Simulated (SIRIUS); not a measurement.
# AgI: 7 runs along one coordinate

System: AgI (F-43m, 2 atoms in the cell).
Method: Kohn-Sham DFT of a periodic cell, PBEsol, dojo-sr-pbesol-0.4.1-standard, no spin polarisation (SIRIUS 7.10.0).

The 7 runs differ only in the geometry, by an even scaling of the cell at fixed fractional positions. The structure derives from an entry of the Crystallography Open Database.

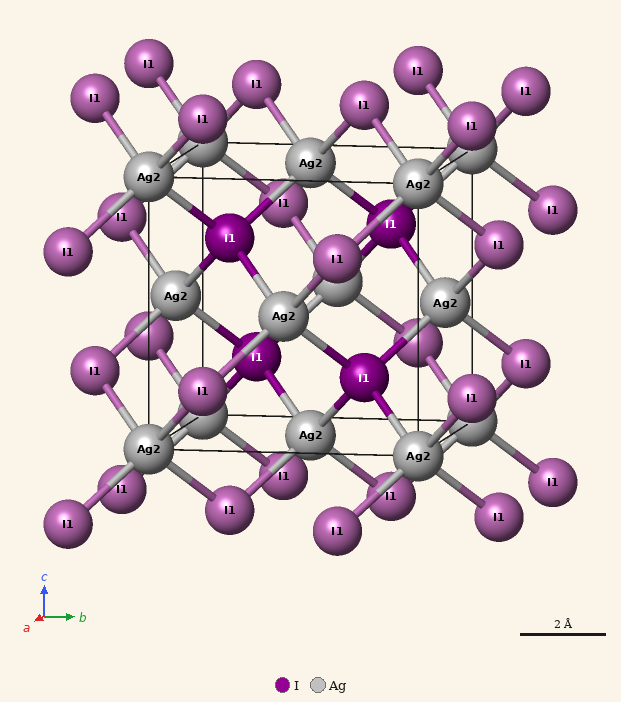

Figure 1. The structure of run 4 (ball-and-stick view of the cell 4 times as large as that of the calculation, set on its symmetry axes, seen slightly off an axis; neighbours outside the cell are drawn fainter; atoms are numbered from 1 in the order of the input). An atom can appear more than once, as a periodic image.

## Input of run 4
```
{
  "control": {
    "processing_unit": "cpu",
    "verbosity": 2,
    "num_bands_to_print": 21,
    "print_forces": true,
    "print_stress": true
  },
  "parameters": {
    "electronic_structure_method": "pseudopotential",
    "xc_functionals": ["XC_GGA_X_PBE_SOL", "XC_GGA_C_PBE_SOL"],
    "gk_cutoff": 9.1,
    "pw_cutoff": 18.2,
    "ngridk": [7, 7, 7],
    "shiftk": [0, 0, 0],
    "smearing": "fermi_dirac",
    "smearing_width": 0.0018374661,
    "num_bands": 21,
    "num_mag_dims": 0,
    "num_dft_iter": 100,
    "energy_tol": 1e-08,
    "density_tol": 1e-06
  },
  "iterative_solver": {
    "type": "davidson",
    "min_tolerance": 1e-09,
    "tolerance_scale": [0.1, 0.25]
  },
  "mixer": {
    "type": "anderson",
    "beta": 0.7,
    "max_history": 8
  },
  "settings": {
    "tol_ne": 1e-10,
    "pseudo_grid_cutoff": 6.5
  },
  "unit_cell": {
    "lattice_vectors": [
      [0.0, 0.707106781187, 0.707106781187],
      [0.707106781187, 0.0, 0.707106781187],
      [0.707106781187, 0.707106781187, 0.0]
    ],
    "lattice_vectors_scale": 8.6494695923,
    "atom_coordinate_units": "lattice",
    "atom_types": ["I", "Ag"],
    "atom_files": {
      "I": "I.json",
      "Ag": "Ag.json"
    },
    "atoms": {
      "I": [
        [0.75, 0.75, 0.75]
      ],
      "Ag": [
        [0.0, 0.0, 0.0]
      ]
    }
  }
}
```

Command:
```bash
upf_to_json I.upf
upf_to_json Ag.upf
OMP_NUM_THREADS=1 sirius.scf --input=sirius.json --output=out.json --task=0
```

Lattice vectors (Å) and fractional positions of run 4:
```
   0.000000    3.236500    3.236500
   3.236500    0.000000    3.236500
   3.236500    3.236500    0.000000
I   0.750000  0.750000  0.750000
Ag  0.000000  0.000000  0.000000
```

Run 6 has the same physical settings and fractional positions; its lattice vectors (Å) are:
```
   0.000000    3.279090    3.279090
   3.279090    0.000000    3.279090
   3.279090    3.279090    0.000000
```

## Results, with one run withheld

| run | volume per atom (Å³) | free energy per atom, from the lowest run given (meV) | pressure (GPa) | gap on the mesh (eV) |
| --- | --- | --- | --- | --- |
| 1 | 31.868 | 11.66 | 2.17 | 1.19 |
| 2 | 32.546 | 4.29 | 1.26 | 1.19 |
| 3 | 33.224 | 0.55 | 0.46 | 1.20 |
| 4 | 33.902 | 0.00 | −0.25 | 1.20 |
| 5 | 34.580 | 2.25 | −0.87 | 1.20 |
| 6 | 35.258 | ? | ? | ? |
| 7 | 35.936 | 13.80 | −1.88 | 1.21 |

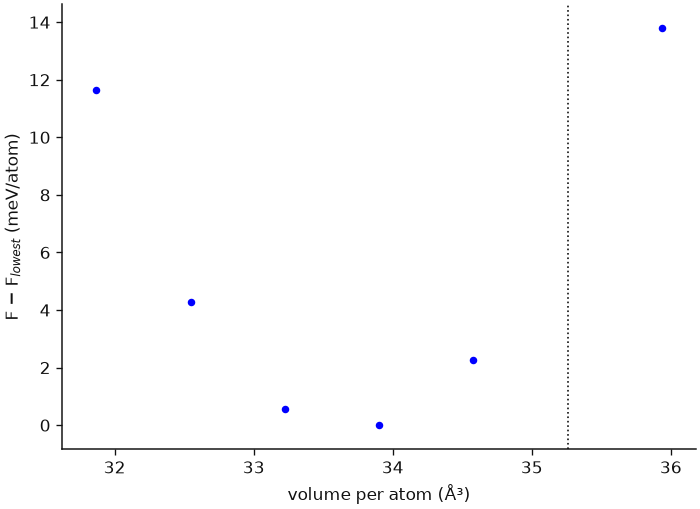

Figure 2. Free energy per atom of the runs given; the dotted line marks run 6.

Fit the runs given and predict run 6.

A cubic polynomial in V^(−2/3) (the Birch–Murnaghan form), fitted to the 6 runs given, misses them by under 0.01 meV per atom. With x = V^(−2/3) − 0.09598 Å⁻², it reads F = −0.13541 + 185.89 x + 8.8222e+05 x² + 6.9034e+06 x³ (meV per atom). At run 6 it gives 6.95 meV per atom, and the run itself gives 6.95. The slope of the fit gives a pressure −dF/dV of −1.38 GPa there, and the run prints −1.41 GPa. The fit has its minimum at 33.686 Å³ per atom, where V d²F/dV² gives 34.2 GPa: the bulk modulus at this level, since symmetry fixes the shape and the positions.

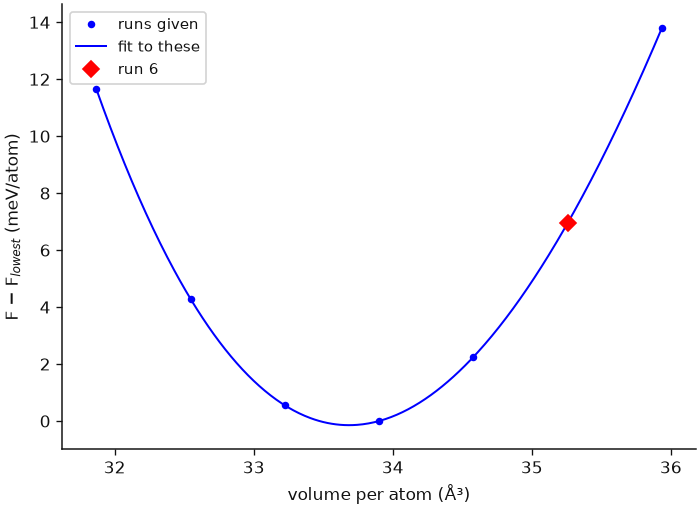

Figure 3. The fit and the withheld run.

## Some lines of the output (run 6)
```
[...]
[find] Free energy (E-TS)             :    -167.86233710 (Ha),    -335.72467421 (Ry)
[find] band gap (eV)                  :       1.20299589
[find] Efermi                         :       0.21144527
[find] Total energy                   :    -167.86233716 (Ha),    -335.72467431 (Ry)
[find] Free energy (E-TS)             :    -167.86233716 (Ha),    -335.72467432 (Ry)
[find] band gap (eV)                  :       1.20398979
[find] Efermi                         :       0.21142381
[find] Total energy                   :    -167.86233717 (Ha),    -335.72467434 (Ry)
[find] Free energy (E-TS)             :    -167.86233717 (Ha),    -335.72467434 (Ry)
[find] band gap (eV)                  :       1.20454847
[find] Efermi                         :       0.21141391
[find] Free energy (E-TS)             :    -167.86233718 (Ha),    -335.72467435 (Ry)
[find] band gap (eV)                  :       1.20433170
[find] Efermi                         :       0.21142135
```

Timing: 7 timed runs behind this (PBEsol single point; inputs of 2 atoms) took 45 to 49 s of wall time each (median 47 s), on one thread of Arm Neoverse V2. The hosts were shared, so the times are rough.
